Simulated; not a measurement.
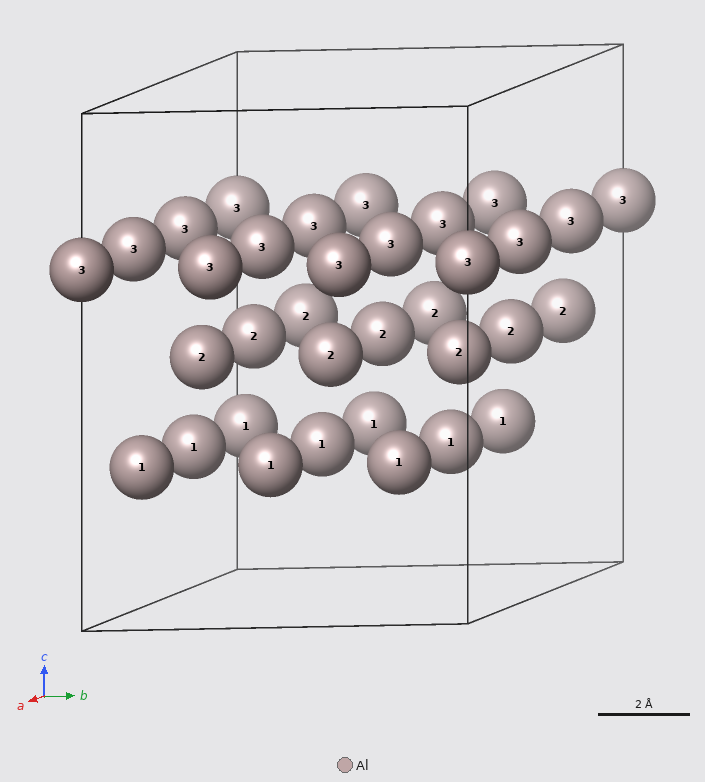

*The structure (spheres-only view of the 3 × 3 repeat of the cell, with the vacuum cut short, seen slightly off an axis; atoms are numbered from 1 in the order of the input). An atom can appear more than once, as a periodic image.*

## Run report: Al, single-point calculation

- system: Al (slab, 3 atoms in the cell)
- method: DFT PBE, scalar-relativistic, plane waves, PAW, PAW set soft_1, no spin polarisation

The structure derives from an entry of the Crystallography Open Database. Figures and captions count atoms from 1; the log counts them from 0 in places.

## Output
```
Engine: dft, x86_64-unknown-linux-gnu
Pseudopotentials: kind: paw
Pseudopotential: Al, paw, valence charge 3, recommended cutoff 420 eV (normal), [file]
Functional definition: PBE
  parameter kappa = 0.804
  parameter beta = 0.06672455060314922
  exchange = pbe_x(kappa = kappa, mu = beta*pi^2/3)
  correlation = pbe_c(beta = beta)
Crystal: 3 atoms, lattice volume = 152.672 Å³
Basis set: ecut = 420 eV, 2989 PW (Γ), exchange–correlation on 40×40×300 points (8 copies of the dense FFT grid, shifted against one another)
Bands: 9, of which v1, the nominal top of the filled ones, is band 5 counted from 1 (4 counted from 0)
Symmetry: 6 space group operations
k-points: 12 of 81 (time reversal used)
Non-local potential: Al, projectors of the file, l = 0: 2, l = 1: 2, l = 2: 1
PAW form: soft (Blöchl's): semilocal exchange-correlation on the pseudo side does not see the compensation charge
PAW one-centre angular grid: Al, 110 points (default); XC on 64 Gauss nodes
Initial density: superposition of atomic densities (neutral atoms: chi_scale 0, normalization atom)
Initial wavefunctions: pseudopotential atomic-orbital guess
Functional: x = pbe(κ = 0.804, μ = 0.2195149727645171), c = pbe(β = 0.06672455060314922)
SCF iter   1: F=—  HF=-1612.284785 eV  |F-HF|=—  |Δ(HF+E_count)|=         —  Δρ=1.76e-2  dr2=3.34e0  ethr=3.10e-3  p=-0.000 e·Å  D=-9.68e-10 V/Å  ΔV_dip=0.00 eV  dr2_dipole=3.67e-8  V_vac-E_F(+/−)=6.54/6.54 eV  ⟨swp⟩=9.0  Hψ=1120  notcnv=0
efield: sawtooth ramp at fractional position 0.7717 (placed from the atoms, in the widest stretch of the axis that holds none; the zero of the levels goes with the place), width 0.0400; the density the first Hamiltonian is built on has a dipole p = -0.000 e·Å; the dipole correction subtracts the counter field D = -9.68e-10 V/Å, which shifts the + side's vacuum level by +0.00 eV against the − side's; the planar-averaged density in the ramp window peaks in size at 6.1e-9 e/Å³
preconditioner: auto → LDOS  [metal: Δε(μ)=0.084 eV  Ē_g=7.440 eV  σ=0.100 eV  W_gap=0.40  n_scr=10 (ndim 8)  ℏωp=9.0 eV  f_vac=0.524  D(μ)=4.76/eV (n_scr^D=16)  β→1.0]
SCF iter   2: F=—  HF=-1611.722628 eV  |F-HF|=—  |Δ(HF+E_count)|=   5.62e-1  Δρ=9.55e-3  dr2=2.30e-1  ethr=3.10e-3  p=0.000 e·Å  D=2.95e-4 V/Å  ΔV_dip=-0.01 eV  dr2_dipole=3.17e-6  V_vac-E_F(+/−)=4.64/4.64 eV  ⟨swp⟩=3.2  Hψ=309  notcnv=0  defer=5
SCF iter   3: F=—  HF=-1611.744580 eV  |F-HF|=—  |Δ(HF+E_count)|=   2.20e-2  Δρ=3.23e-3  dr2=1.62e-1  ethr=2.55e-3  p=-0.000 e·Å  D=-8.83e-6 V/Å  ΔV_dip=0.00 eV  dr2_dipole=7.90e-7  V_vac-E_F(+/−)=4.30/4.30 eV  ⟨swp⟩=2.9  Hψ=205  notcnv=0  defer=5
SCF iter   4: F=—  HF=-1611.732667 eV  |F-HF|=—  |Δ(HF+E_count)|=   1.19e-2  Δρ=1.32e-3  dr2=1.34e-2  ethr=1.80e-3  p=0.000 e·Å  D=8.67e-5 V/Å  ΔV_dip=-0.00 eV  dr2_dipole=4.11e-6  V_vac-E_F(+/−)=3.90/3.90 eV  ⟨swp⟩=2.0  Hψ=130  notcnv=0  defer=5
SCF iter   5: F=—  HF=-1611.731594 eV  |F-HF|=—  |Δ(HF+E_count)|=   1.07e-3  Δρ=5.38e-4  dr2=1.82e-3  ethr=1.49e-4  p=-0.000 e·Å  D=-6.67e-5 V/Å  ΔV_dip=0.00 eV  dr2_dipole=6.24e-9  V_vac-E_F(+/−)=3.88/3.87 eV  ⟨swp⟩=1.5  Hψ=187  notcnv=0  defer=3
SCF iter   6: F=—  HF=-1611.731475 eV  |F-HF|=—  |Δ(HF+E_count)|=   1.18e-4  Δρ=1.14e-4  dr2=5.99e-5  ethr=2.02e-5  p=0.000 e·Å  D=8.79e-5 V/Å  ΔV_dip=-0.00 eV  dr2_dipole=4.05e-6  V_vac-E_F(+/−)=3.89/3.89 eV  ⟨swp⟩=2.5  Hψ=164  notcnv=0  defer=3
SCF iter   7: F=—  HF=-1611.731485 eV  |F-HF|=—  |Δ(HF+E_count)|=   9.91e-6  Δρ=4.61e-5  dr2=7.09e-6  ethr=6.66e-7  p=-0.000 e·Å  D=-5.74e-5 V/Å  ΔV_dip=0.00 eV  dr2_dipole=9.32e-8  V_vac-E_F(+/−)=3.90/3.90 eV  ⟨swp⟩=2.4  Hψ=180  notcnv=0  defer=3
SCF iter   8: F=—  HF=-1611.731488 eV  |F-HF|=—  |Δ(HF+E_count)|=   2.33e-6  Δρ=1.21e-5  dr2=5.33e-7  ethr=7.87e-8  p=0.000 e·Å  D=1.08e-5 V/Å  ΔV_dip=-0.00 eV  dr2_dipole=1.66e-7  V_vac-E_F(+/−)=3.91/3.91 eV  ⟨swp⟩=2.6  Hψ=153  notcnv=0  defer=3
SCF iter   9: F=-1611.731488 eV  HF=-1611.731488 eV  |F-HF|=7.96e-8  |Δ(HF+E_count)|=   4.31e-7  Δρ=2.75e-6  dr2=9.69e-8  ethr=1.11e-9  p=-0.000 e·Å  D=-7.36e-8 V/Å  ΔV_dip=0.00 eV  dr2_dipole=3.40e-8  V_vac-E_F(+/−)=3.91/3.91 eV  ⟨swp⟩=15.2  Hψ=1006  notcnv=0
SCF 1 converged in 9 iterations: F = -1611.731488 eV  dr2 = 9.69e-8
  greatest PAW one-centre occupation: 0.466 electrons in one spin orbital (limit 2), on the Al atom at site 2 (counted from 0), in its partial waves of l = 0
WARN: The input density's exchange-correlation potential varies sharply where the density is thin. Do not read a vacuum level from v_tot or v_xc, or from such a field of the output density. On a cell that repeats whose density bears no net charge and no dipole along the vacuum's axis use v_es (v_loc + v_h of the components); under efield.dipole_correction with no amplitude use v_es + v_field, which holds any external_charges[].barrier, or the levels of the report's work_function block, which leave it out; under a non-zero efield.amplitude the vacuum is tilted and has no level; on a cell that repeats and bears such a dipole with no correction it is tilted too, and efield.dipole_correction with no amplitude gives each side of its ramp a level where efield: is served; in a cell that repeats whose density bears a net charge (total_charge, or a fill off its count) it is curved and has none; of a slab under crystal.periodic whose density bears no net charge use v_es, which has a level on each side, short of where the two are joined; of another it falls or rises all the way out and has none; of a slab beside external_charges read slab_vacuum_level instead, which it has where they leave it neutral. The grid or the basis barely resolves most such structure, and the values can differ between equally converged runs; as a rule a tighter scf.convergence.dr2_threshold does not remove it. Where the density itself ripples (under the LDA too) a higher basis.ecutwfc lessens it. The files hold the spikes' plane waves up to the density's cutoff. Files: v_tot and the like, and their columns of v_z.tsv (output.write_potential); v_xc and the like, and their columns of v_comp_z.tsv (output.write_potential_components); where files of the output density stand in their place, no point of their own thin density is over the threshold below, and this is of outcome.potential() and, of a run that writes arrays (npy), the arrays of these names. Measured: with its Gaussian average of σ = 0.25 Å subtracted twice, the exchange-correlation potential is over 0.1 eV at 148 of the grid points where the equally averaged density (valence and model cores) is under 1e-3 e/Å³, and 0.152 eV at the most among them, at an averaged density of 1.3e-7 e/Å³. See output.write_potential in the manual, Limitations
SCF converged after 9 iterations
Free energy (F): -1611.731488 eV
Harris-Foulkes:  -1611.731488 eV  (|F-HF|=7.96e-8)
Internal energy: -1611.708909 eV  (E = F + TS)
E sigma→0 (E₀):  -1611.720199 eV
Entropy (-TS):   -0.022579 eV (-7.526 meV/atom)
Fermi energy:    -0.016493 eV
Dipole field:    D = -0.000284 V/Å  (p = -0.000240 e·Å, saw-weighted, corrected)
Work function:   Φ+ = 3.9108 eV   Φ− = 3.9047 eV
Levels:          The Fermi level and band energies are counted from a zero that moves with the ramp; work functions are not
--- Per-component energies (eV) ---
  E_band       = -37.371502
  E_kinetic    = 64.554181
  E_local      = -1714.091106  (includes V_loc(G=0)·N_el)
  E_nonlocal   = 30.392066
  E_hartree    = 838.567727
  E_xc         = -111.136435
  E_vxc        = -84.888422  (∫ρ·V_xc dr)
  E_paw        = -1408.174636  (= ΣΔE_a)
  E_vpaw       = -10.473224  (= ΣTr[D̂ρ^β])
  E_aug_tail   = -0.000007  (compensation charges beyond the density's cutoff)
  E_efield     = 0.000000  (sawtooth field / dipole correction)
  E_vefield    = 0.000000  (∫n·V_field dr)
  E_ewald      = 688.179301
  E_smearing   = -0.022579  (= −TS)
  E_closure    = -0.000000  (closes the sum)
  Σ components = -1611.731488   (vs F -1611.731488, Δ=0.00e0)
--- Forces (eV/Å), atoms counted from 1 ---
  atom   1  Al     0.00000000     0.00000000    -0.17423991
  atom   2  Al    -0.00000000     0.00000000    -0.00012191
  atom   3  Al    -0.00000000    -0.00000000     0.17445628
  max |Σ_I F_I| component: 9.45e-5 eV/Å
--- Band table (eV; the first three rows and the last of 12) ---
  k-point 0: bands = ["-10.6688", "-8.9195", "-6.2051", "-3.1071", "0.4581", "2.9271", "3.7023", "4.7404", "4.7985"]
  k-point 1: bands = ["-10.3717", "-8.6248", "-5.9110", "-2.8272", "0.7360", "3.2131", "4.0007", "5.0338", "5.0796"]
  k-point 2: bands = ["-9.4845", "-7.7446", "-5.0351", "-1.9903", "1.5136", "3.3102", "4.1902", "4.9129", "4.9718"]
  k-point 11: bands = ["-2.9088", "-2.9088", "-2.8263", "-1.7215", "-0.9261", "-0.9261", "1.6027", "1.6028", "1.9715"]
```

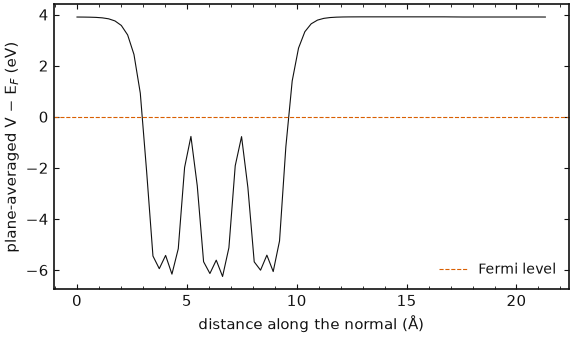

*Plane average of the electrostatic potential energy of an electron across the cell, from the Fermi level.*

The vacuum level lies 3.91 eV above the Fermi level.

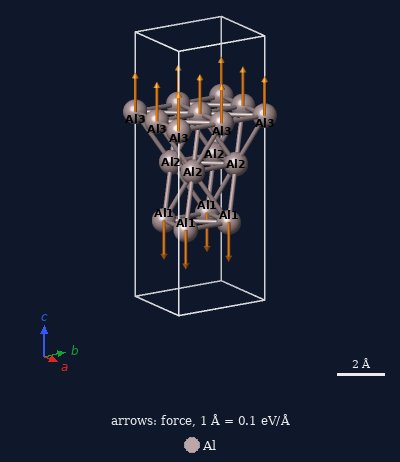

*Forces on the atoms as orange arrows (ball-and-stick view of the 2 × 2 repeat of the cell, with the vacuum cut short, seen slightly off an axis; atoms are numbered from 1 in the order of the input).*

The largest act on Al1, Al3 (0.17 eV/Å). The geometry is not a stationary point of this energy.

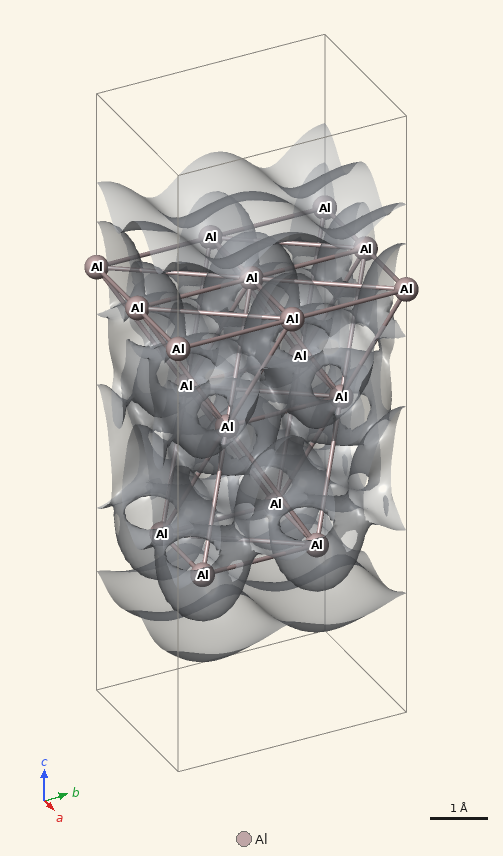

*Isosurface of the ELF at 0.55 (grey), seen slightly off an axis. Only the valence region is drawn (cores and ρ < 0.01 e/Å³ removed). Sticks mark near contacts.*

Along the contacts the grid gives the following. Al–Al (2.83 Å): the ELF peaks at about 0.65 between the atoms. The plotted fields are those of the smooth pseudo-waves, so they aren't physical inside the PAW spheres.

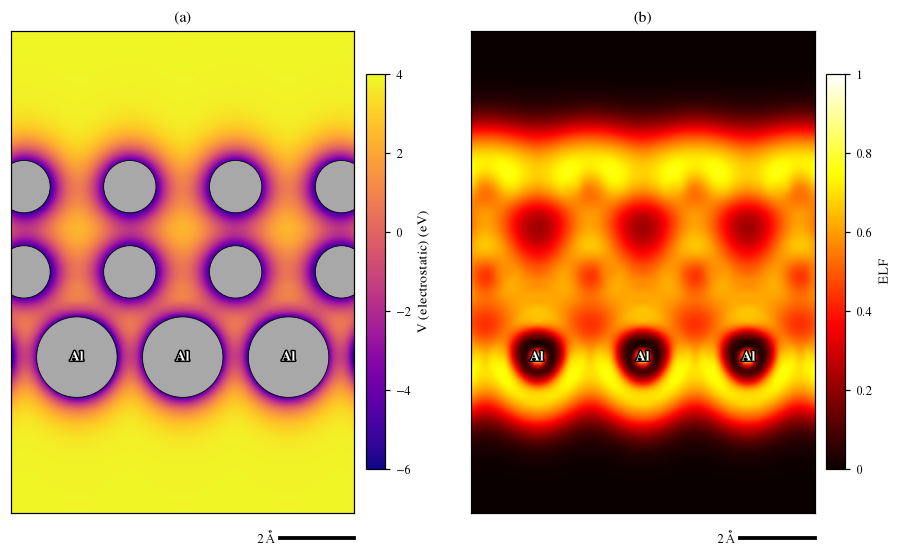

*(a) electrostatic potential (local pseudopotential plus Hartree) felt by an electron; (b) ELF on the (010) plane of the calculation cell, a cut from vacuum to vacuum. Grey discs, where drawn, cover atomic cores.*

The section cuts through Al sites. Al–Al (2.86 Å): the ELF peaks at about 0.70 between the atoms.

This output came from the following input.

## Input
```yaml
crystal:
  lattice:
    - [2.8567582919, 0.0, 0.0]
    - [-1.428379146, 2.4740252533, 0.0]
    - [0.0, 0.0, 21.6013781961]
  atoms:
    - { symbol: Al, position: [0.6666666667, 0.3333333333, 0.1851733701] }
    - { symbol: Al, position: [0.3333333333, 0.6666666667, 0.2916813827] }
    - { symbol: Al, position: [0.0, 0.0, 0.3981865471] }
basis:
  ecutwfc: 420
kpoints:
  mp_grid: { grid: [9, 9, 1] }
hamiltonian:
  xc: pbe
  pseudopotentials: { kind: paw, paw: { folder: soft_1 } }
scf:
  occupations: { method: gaussian, width: 0.1 }
output:
  forces: true
  eigenvalues: true
  write_density: true
  write_potential: true
  elf: true
  volumetric_format: npy
efield:
  axis: 3
  dipole_correction: true
  ramp_width: 0.04
```

Run as:
```bash
dft run input.yaml --threads 1 --pin off --max-ram 3072MiB --backend cpu --events-out ev --progress --plain --runs-dir out
```

## Results in brief

- outcome: converged
- electrons treated: 9
- free energy: −1611.7315 eV
- work function, top face: 3.91 eV
- work function, bottom face: 3.90 eV
- Fermi energy: −0.016 eV
- gap on the k-point mesh: none (metallic)
- work function (upper face): 3.91 eV
- largest force (length of the vector): 0.174 eV/Å
- hardware: 1 thread of Intel Xeon @ 2.50GHz (Skylake/Cascade Lake), 32 GiB of memory available, shared host
- wall time: 3 s
- peak memory: 0.36 GiB

## Remarks

The program warns: the exchange-correlation potential is rough where the density is thin.
